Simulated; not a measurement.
# Run report: OsO2, single-point calculation

System: OsO2 (P4₂/mnm, 6 atoms in the cell).
Method: DFT, PBE, plane waves, PAW, Ueff = 2 eV on Os d.

The structure derives from an entry of the Crystallography Open Database.

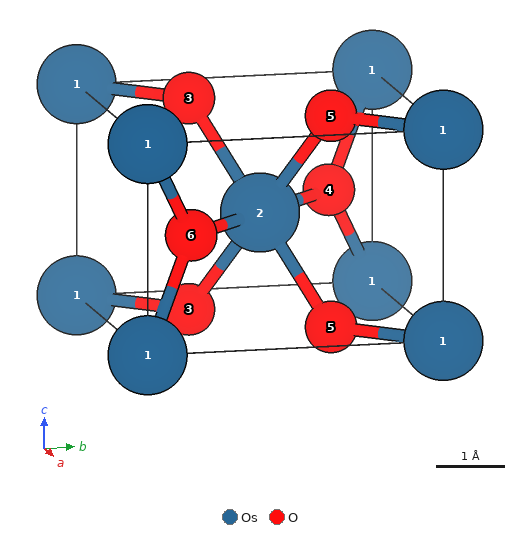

The structure (ball-and-stick view of the cell of the calculation, seen slightly off an axis; atoms are numbered from 1 in the order of the input). An atom can appear more than once, as a periodic image. Near neighbours in the periodic cell (some may lie outside the picture): Os has 6 O at 1.95 to 2.02 Å; O has 3 Os at 1.95 to 2.02 Å.

Input file:
```yaml
crystal:
  lattice:
    - [4.497184997616, 2.35152353763e-06, 0.0]
    - [2.35152353763e-06, 4.497184997616, 0.0]
    - [0.0, 0.0, 3.188313616251]
  atoms:
    - { symbol: Os, position: [3.212236264296e-20, -8.030590660739e-20, 0.0], spin: 2.0 }
    - { symbol: Os, position: [0.5, 0.5, 0.5], spin: -2.0 }
    - { symbol: O, position: [0.3061209588216, 0.3061209588216, 0.0] }
    - { symbol: O, position: [0.1938784541387, 0.8061215458613, 0.5] }
    - { symbol: O, position: [0.6938790411784, 0.6938790411784, 0.0] }
    - { symbol: O, position: [0.8061215458613, 0.1938784541387, 0.5] }
basis:
  ecutwfc: 420
  ecutrho_ratio: 4
kpoints:
  mp_grid: { grid: [6, 6, 8] }
hamiltonian:
  xc: pbe
  hubbard: { sites: [{ species: Os, l: d, u_eff: 2.0 }] }
scf:
  occupations: { method: gaussian, width: 0.05 }
  max_iter: 75
output:
  forces: true
  stress: true
```

Machine: 4 threads of Arm Neoverse V1, 24 GiB of memory available, shared host.

Launch command:
```bash
dft run input.yaml --threads 4 --pin off --max-ram 8192MiB --backend cpu --events-out ev --progress --plain --runs-dir out
```

The program's output:
```
Error: inconsistent input (magnetization.spin_polarized): false but per-atom `spin:`, `per_species`, `initial_magnetization`, `magnetic_field`, or `spin_locking` is set
```

What the run reported:

```csv
quantity,value
outcome,refused by the program
space group (tolerance 0.01 Å),P4₂/mnm (136)
```

What went wrong:

This input holds a deliberate fault: a moment without spin polarisation (`magnetization` and `crystal.atoms[0].spin`). The program refused the input: “inconsistent input (magnetization.spin_polarized): false but per-atom `spin:`, `per_species`, `initial_magnetization`, `magnetic_field`, or `spin_locking` is set”
